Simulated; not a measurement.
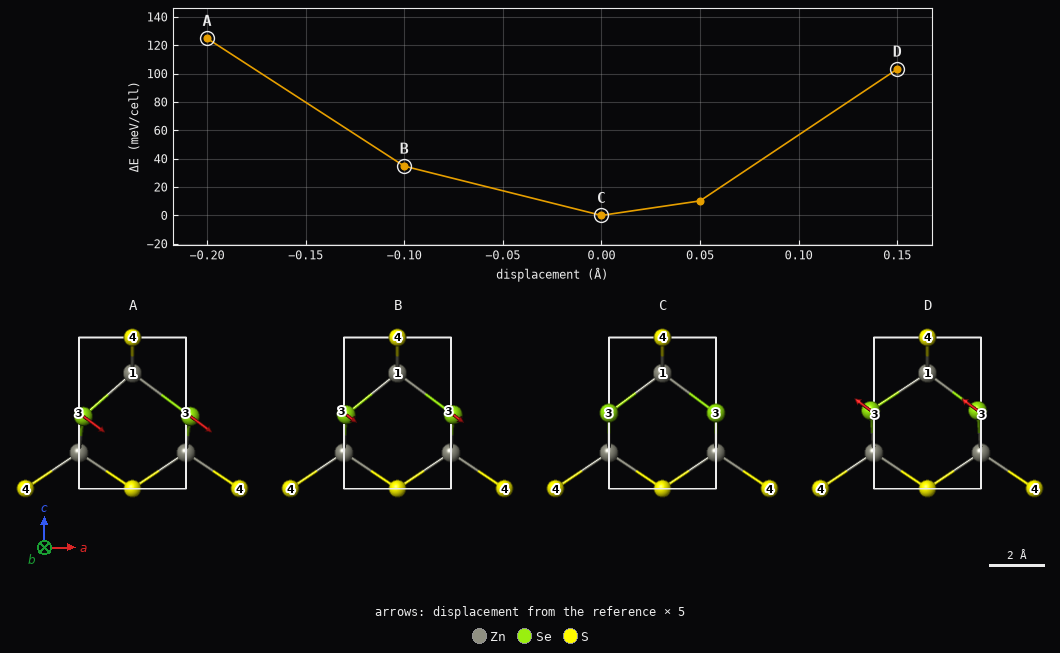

A scan of crystalline Zn2SeS (P-4m2): the whole Se sublattice is shifted rigidly, towards the nearest copy of atom 1 (Zn) at 2.435 Å, all else fixed. The lettered frames are marked on the plot. A ball-and-stick model of the cell of the calculation, seen along the b axis. Red arrows: displacements from the reference.

Level of theory: DFT PBEsol, scalar-relativistic, plane waves, PAW. Set-up: plane-wave cutoff 420 eV; k-point mesh 8 × 8 × 6; occupations gaussian; smearing width 0.05 eV; no spin polarisation. Energies (free energies at the smearing named) are counted from the cell as listed in its source, which wasn't relaxed.

**Describe the profile.**

Of the computed points the lowest is at the displacement 0.00 Å, 0.0 meV/cell. A fit over the points gives a curvature at zero of about 7.9 eV/Å² per cell. The distortion takes the space group from P-4m2 to Pm.

Run times: 5 of the runs behind this (PBEsol single point; inputs of 4 atoms) took 17 to 39 s of wall time each (median 38 s), on one thread (processor not recorded). The program was a development build.
